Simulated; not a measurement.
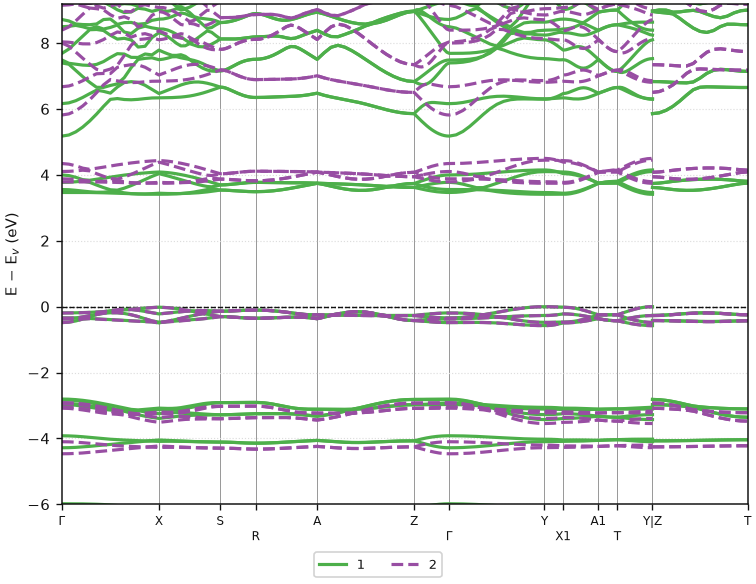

Band structures of CS₂, space group Cmce, 6 atoms in the primitive cell (a = 4.72 Å, b = 4.72 Å, c = 9.85 Å, α = 90.00°, β = 90.00°, γ = 78.79°), by two methods on the same cell. Each is counted from its own valence-band top.

Q: Which curve is which? The methods: r2SCAN, PBEsol.

A: 1 is PBEsol; 2 is r2SCAN. PBEsol gives a gap of 3.41 eV along the path and r2SCAN gives a gap of 3.75 eV along the path.

Settings. PBEsol: built-in PAW, no spin polarisation, no spin-orbit coupling, 6×6×3 k mesh, 420 eV cutoff, Fermi-Dirac smearing of 0.05 eV. r2SCAN: built-in PAW, no spin polarisation, no spin-orbit coupling, 6×6×3 k mesh, 500 eV cutoff, Fermi-Dirac smearing of 0.05 eV.

In reduced coordinates of the cell that was run, X is (0.419, −0.419, 0), S is (0, −0.5, 0), R is (0, −0.5, −0.5), A is (0.419, −0.419, −0.5), Z is (0, 0, −0.5), Y is (−0.5, −0.5, 0), X1 is (−0.419, −0.581, 0), A1 is (−0.419, −0.581, −0.5) and T is (−0.5, −0.5, −0.5). The PAW data sets were made with another functional. LDA, GGA and most meta-GGA functionals understate gaps. The cell comes from a database of computed structures, and whether it is the stable form of this composition wasn't checked.

Wall times with 6 atoms in the input: PBEsol band structure, 19 s; r2SCAN band structure, 49 s. They ran on 2 threads of Intel Xeon at 2.7 GHz. Launch command: `dft run input.yaml --threads 2 --pin off --max-ram 5632MiB --backend cpu --events-out ev --progress --plain --runs-dir out`. This isn't a like-for-like benchmark. The hosts were shared, and the program was a development build.
